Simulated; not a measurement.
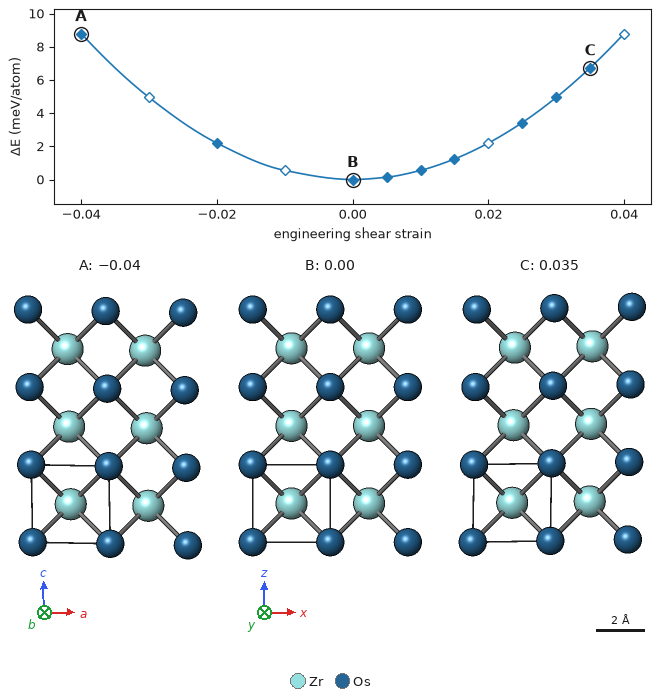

Energy scan for a crystal of ZrOs (Pm-3m), in which the cell is strained in shear in the xz plane, with the atoms kept at their fractional coordinates. x, y and z are the Cartesian axes of the input. The lettered frames are marked on the plot. Hollow markers are points alike by symmetry, not computed again. A ball-and-stick model of the cell of the calculation, repeated 2 × 3 × 3 with one cell outlined, seen along the b axis.

Theory: DFT r2SCAN, scalar-relativistic, plane waves, PAW. (plane-wave cutoff 500 eV; k-point mesh 14 × 14 × 14; occupations gaussian; smearing width 0.15 eV; no spin polarisation). Energies (free energies at the smearing named) are counted from the cell as listed in its source, which wasn't relaxed.

Read off the main features of the energy profile.

Answer. Of the computed points the lowest is at the strain 0.00, 0.0 meV/atom. The end points stand at 8.8 meV/atom (−0.04) and 8.8 meV/atom (0.04). The unrelaxed reference is under a pressure of 2.0 GPa. The distortion takes the space group from Pm-3m to Cmmm. At the strain −0.04 the cell of the drawing goes a 3.263 → 3.264 Å, c 3.263 → 3.264 Å, β 90.0° → 92.3°.

Timing: 9 of the runs behind this (r2SCAN single point; inputs of 2 atoms) took 6.9 to 37 s of wall time each (median 27 s), on one thread of Arm Neoverse V2. Launch command: `dft run input.yaml --threads 1 --pin off --max-ram 2560MiB --backend cpu --events-out ev --progress --plain --runs-dir out`. The hosts were shared, so the times are rough. The program was a development build.
